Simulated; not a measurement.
# From Mo to W

System: Mo (Im-3m, 1 atom in the cell).
Method of run 1: DFT PBEsol, scalar-relativistic, plane waves, PAW, no spin polarisation.
System of run 2: W (Im-3m, 1 atom in the cell).

On run 1: The structure derives from a Materials Project entry. On run 2: The structure was made by swapping elements on the sites of another compound; it need not be a known phase. It belongs to a series of runs on one base structure; here: Mo -> W on all its sites. Text and figures count atoms from 1; the logs count them from 0 in places.

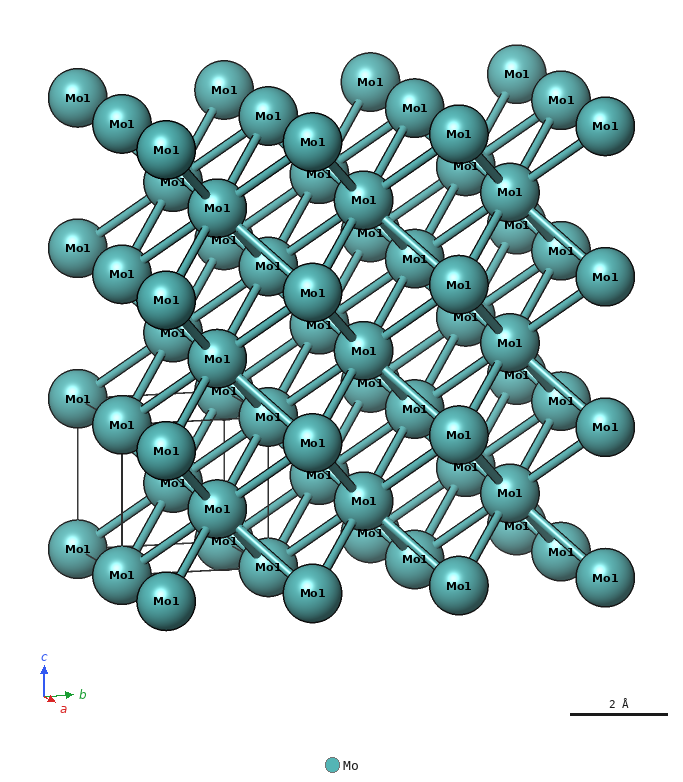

The input geometry (ball-and-stick view of the cell 2 times as large as that of the calculation, set on its symmetry axes, repeated 2 × 3 × 3, seen slightly off an axis; atoms are numbered from 1 in the order of the input). An atom can appear more than once, as a periodic image.

**The input, run 1**
```yaml
crystal:
  lattice:
    - [-1.5838089719, 1.5838089719, 1.5838089719]
    - [1.5838089719, -1.5838089719, 1.5838089719]
    - [1.5838089719, 1.5838089719, -1.5838089719]
  atoms:
    - { symbol: Mo, position: [0.0, 0.0, 0.0] }
basis:
  ecutwfc: 420
kpoints:
  mp_grid: { grid: [8, 8, 8] }
hamiltonian:
  xc: pbesol
scf:
  occupations: { method: gaussian, width: 0.1 }
output:
  forces: true
  stress: true
  eigenvalues: true
```

Launched with:
```bash
dft run input.yaml --threads 1 --pin off --max-ram 2560MiB --backend cpu --events-out ev --progress --plain --runs-dir out
```

Hardware: 1 thread of AMD EPYC (Zen 3), 32 GiB of memory available, shared host.

**Output, shortened to warnings, some set-up lines, iterations and results (run 1)**
```
Basis set: ecut = 420 eV, 321 PW (Γ), exchange–correlation on 40×40×40 points (8 copies of the dense FFT grid, shifted against one another)
Symmetry: 48 space group operations
k-points: 29 of 512
Initial density: superposition of atomic densities (neutral atoms: chi_scale 0, normalization atom), corrected by the library's trained network
[...]
SCF iter   1: F=—  HF=-4897.434964 eV  |F-HF|=—  |Δ(HF+E_count)|=         —  Δρ=6.28e-3  dr2=5.37e-3  ethr=1.77e-3  ⟨swp⟩=5.0  Hψ=1857  notcnv=0
SCF iter   2: F=—  HF=-4897.433078 eV  |F-HF|=—  |Δ(HF+E_count)|=   1.89e-3  Δρ=2.08e-3  dr2=2.04e-4  ethr=3.83e-5  ⟨swp⟩=2.2  Hψ=682  notcnv=0
SCF iter   3: F=—  HF=-4897.433049 eV  |F-HF|=—  |Δ(HF+E_count)|=   2.85e-5  Δρ=9.03e-4  dr2=3.65e-5  ethr=1.46e-6  ⟨swp⟩=2.0  Hψ=510  notcnv=0
SCF iter   4: F=—  HF=-4897.433048 eV  |F-HF|=—  |Δ(HF+E_count)|=   1.76e-6  Δρ=4.55e-5  dr2=9.51e-8  ethr=2.61e-7  ⟨swp⟩=2.0  Hψ=491  notcnv=0
SCF iter   5: F=-4897.433048 eV  HF=-4897.433048 eV  |F-HF|=1.19e-9  |Δ(HF+E_count)|=   8.69e-8  Δρ=8.69e-6  dr2=2.79e-9  ethr=6.79e-10  ⟨swp⟩=2.2  Hψ=494  notcnv=0
SCF iter   6: F=-4897.433048 eV  HF=-4897.433048 eV  |F-HF|=1.18e-11  |Δ(HF+E_count)|=  7.37e-10  Δρ=1.34e-6  dr2=4.62e-11  ethr=1.99e-11  ⟨swp⟩=1.8  Hψ=1005  notcnv=0
SCF 1 converged in 6 iterations: F = -4897.433048 eV  dr2 = 4.62e-11
SCF converged after 6 iterations
Free energy (F): -4897.433048 eV
Harris-Foulkes:  -4897.433048 eV  (|F-HF|=1.18e-11)
Internal energy: -4897.428849 eV  (E = F + TS)
E sigma→0 (E₀):  -4897.430948 eV
Entropy (-TS):   -0.004199 eV (-4.199 meV/atom)
Fermi energy:    20.430038 eV
--- Per-component energies (eV) ---
  E_band       = -61.790161
  E_kinetic    = 439.966885
  E_local      = -796.608211  (includes V_loc(G=0)·N_el)
  E_nonlocal   = 144.234132
  E_hartree    = 261.816585
  E_xc         = -182.141557
  E_vxc        = -228.119460  (∫ρ·V_xc dr)
  E_paw        = -3143.637327  (= ΣΔE_a)
  E_vpaw       = -144.896779  (= ΣTr[D̂ρ^β])
  E_aug_tail   = 0.000038  (compensation charges beyond the density's cutoff)
  E_ewald      = -1621.268694
  E_core_change = 0.209299  (= ΣΔE_core)
  E_smearing   = -0.004199  (= −TS)
  E_closure    = 0.000000  (closes the sum)
  Σ components = -4897.433048   (vs F -4897.433048, Δ=0.00e0)
--- Forces (eV/Å), atoms counted from 1 ---
  atom   1  Mo    -0.00000000     0.00000000     0.00000000
  max |Σ_I F_I| component: 6.27e-32 eV/Å
--- Stress (GPa, compression-positive) ---
       -8.751114       0.000000       0.000000
       -0.000000      -8.751114      -0.000000
        0.000000      -0.000000      -8.751114
  P = ⅓ Tr σ = -8.7511 GPa (-87.511 kbar)
```

The input of run 2 differs as follows (lines with − go, lines with + come):
```diff
-    - [-1.5838089719, 1.5838089719, 1.5838089719]
-    - [1.5838089719, -1.5838089719, 1.5838089719]
-    - [1.5838089719, 1.5838089719, -1.5838089719]
+    - [-1.6203678267, 1.6203678267, 1.6203678267]
+    - [1.6203678267, -1.6203678267, 1.6203678267]
+    - [1.6203678267, 1.6203678267, -1.6203678267]
-    - { symbol: Mo, position: [0.0, 0.0, 0.0] }
+    - { symbol: W, position: [0.0, 0.0, 0.0] }
```

Predict how the results change.

The total energies belong to different systems, so their difference says nothing on which is more stable or more accurate. The pressure goes from −8.75 to −22.02 GPa. The volume per atom goes from 15.89 to 17.02 Å³. The number of SCF iterations is the same.

**Output, shortened to warnings, some set-up lines, iterations and results (run 2)**
```
Basis set: ecut = 420 eV, 321 PW (Γ), exchange–correlation on 40×40×40 points (8 copies of the dense FFT grid, shifted against one another)
Symmetry: 48 space group operations
k-points: 29 of 512
Initial density: superposition of atomic densities (neutral atoms: chi_scale 0, normalization atom), corrected by the library's trained network
[...]
SCF iter   1: F=—  HF=-10256.469511 eV  |F-HF|=—  |Δ(HF+E_count)|=         —  Δρ=2.31e-3  dr2=2.24e-4  ethr=1.77e-3  ⟨swp⟩=5.1  Hψ=1692  notcnv=0
SCF iter   2: F=—  HF=-10256.469389 eV  |F-HF|=—  |Δ(HF+E_count)|=   1.23e-4  Δρ=1.16e-3  dr2=5.91e-5  ethr=1.60e-6  ⟨swp⟩=2.2  Hψ=712  notcnv=0
SCF iter   3: F=—  HF=-10256.469419 eV  |F-HF|=—  |Δ(HF+E_count)|=   3.02e-5  Δρ=2.88e-4  dr2=1.29e-5  ethr=4.22e-7  ⟨swp⟩=2.0  Hψ=466  notcnv=0
SCF iter   4: F=—  HF=-10256.469413 eV  |F-HF|=—  |Δ(HF+E_count)|=   5.75e-6  Δρ=8.46e-5  dr2=9.93e-7  ethr=9.25e-8  ⟨swp⟩=3.0  Hψ=507  notcnv=0
SCF iter   5: F=-10256.469413 eV  HF=-10256.469413 eV  |F-HF|=5.98e-9  |Δ(HF+E_count)|=   4.11e-7  Δρ=8.30e-6  dr2=8.19e-9  ethr=7.09e-9  ⟨swp⟩=2.0  Hψ=474  notcnv=0
SCF iter   6: F=-10256.469413 eV  HF=-10256.469413 eV  |F-HF|=4.98e-10  |Δ(HF+E_count)|=   2.35e-9  Δρ=2.26e-6  dr2=5.96e-10  ethr=5.85e-11  ⟨swp⟩=2.3  Hψ=1065  notcnv=0
SCF 1 converged in 6 iterations: F = -10256.469413 eV  dr2 = 5.96e-10
SCF converged after 6 iterations
Free energy (F): -10256.469413 eV
Harris-Foulkes:  -10256.469413 eV  (|F-HF|=4.98e-10)
Internal energy: -10256.469409 eV  (E = F + TS)
E sigma→0 (E₀):  -10256.469411 eV
Entropy (-TS):   -0.000003 eV (-0.003 meV/atom)
Fermi energy:    20.505554 eV
--- Per-component energies (eV) ---
  E_band       = -107.459469
  E_kinetic    = 446.770094
  E_local      = -650.376328  (includes V_loc(G=0)·N_el)
  E_nonlocal   = 2.696089
  E_hartree    = 228.625510
  E_xc         = -263.976814
  E_vxc        = -237.014309  (∫ρ·V_xc dr)
  E_paw        = -8435.740174  (= ΣΔE_a)
  E_vpaw       = -126.785283  (= ΣTr[D̂ρ^β])
  E_aug_tail   = -0.000065  (compensation charges beyond the density's cutoff)
  E_ewald      = -1584.689513
  E_core_change = 0.221792  (= ΣΔE_core)
  E_smearing   = -0.000003  (= −TS)
  E_closure    = 0.000000  (closes the sum)
  Σ components = -10256.469413   (vs F -10256.469413, Δ=0.00e0)
--- Forces (eV/Å), atoms counted from 1 ---
  atom   1  W      0.00000000     0.00000000    -0.00000000
  max |Σ_I F_I| component: 5.34e-32 eV/Å
--- Stress (GPa, compression-positive) ---
      -22.019591      -0.000000      -0.000000
       -0.000000     -22.019591       0.000000
       -0.000000       0.000000     -22.019591
  P = ⅓ Tr σ = -22.0196 GPa (-220.196 kbar)
```

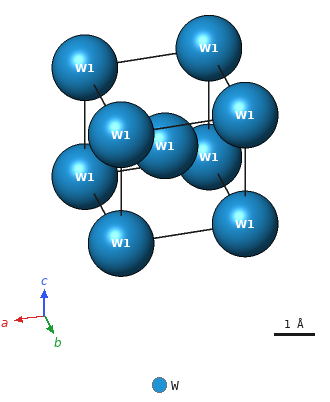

The input structure of run 2 (spheres-only view of the cell 2 times as large as that of the calculation, set on its symmetry axes, seen at an oblique angle; atoms are numbered from 1 in the order of the input). An atom can appear more than once, as a periodic image.

**The two runs side by side**

| quantity | run 1 | run 2 |
| --- | --- | --- |
| outcome | converged | converged |
| free energy per atom (eV) | −4897.4330 | −10256.4694 |
| energy per atom, smearing taken to zero (eV) | −4897.4309 | −10256.4694 |
| gap on the mesh (eV) | 0.00 | 0.00 |
| pressure (GPa) | −8.75 | −22.02 |
| volume per atom (Å³) | 15.89 | 17.02 |
| largest force (eV/Å) | 0.000 | 0.000 |
| SCF iterations | 6 | 6 |
| irreducible k-points | 29 | 29 |
| plane waves at Γ | 321 | 321 |
| wall time (shared host) | 0.72 s | 0.72 s |

For run 1: The cell is under a tension of 8.8 GPa at this level, so it is not at its volume of zero pressure. For run 2: Spin–orbit coupling is left out, which matters for W. The cell is under a tension of 22 GPa at this level, so it is not at its volume of zero pressure.
